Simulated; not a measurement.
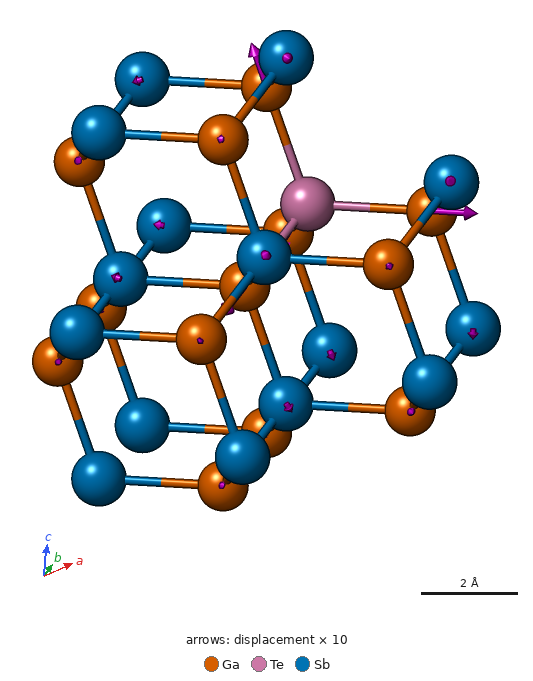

This is a relaxation of a defect cell of composition Ga$_{27}$Sb$_{26}$Te (cell charge +1). The starting structure is drawn; purple arrows show the displacements, 10 times their true length.

The picture is a ball-and-stick view of the atoms within 5.8 Å of the atom that moves most (axes of the cell of the calculation), seen slightly off an axis.

The calculation used DFT, PBE, plane-wave PAW, default files, scalar-relativistic. Settings: plane-wave cutoff 420 eV; k-point mesh 2 × 2 × 2; occupations fermi dirac; smearing width 0.01 eV; no spin polarisation; atoms relaxed in a fixed cell; force threshold 0.03 eV/Å; at most 40 steps.

Which element moves most?

Answer. Gallium: up to 0.099 Å, against 0.025 Å for antimony.

What happened in the run?

Answer. After 2 accepted moves (3 points after the start) the energy has fallen by 0.161 eV per cell of the calculation. Largest force component: 0.41 eV/Å at the start, 0.0042 eV/Å at the end. The line search rejected the trial step at point 1 of the run, counted from 0. The largest moves, 0.099 Å, are those of Ga atoms. By element the largest moves are Ga 0.099 Å, Sb 0.025 Å. Te stays in place. The cell doesn't change. Near-neighbour distances that change, for instance: Ga–Te 2.649 → 2.749 Å, Ga–Sb 2.649 → 2.657 Å. Bond angles that change, for instance: Ga–Sb–Ga 109.5° → 106.5°, Te–Ga–Sb 109.5° → 107.2°, Sb–Ga–Sb 109.5° → 111.6°. The run took 5.5 min on 4 threads of Arm Neoverse V2 (shared host), peak memory 4.8 GiB.

Limits of the set-up: the cell is charged, on a uniform background, and energies carry no finite-size correction.
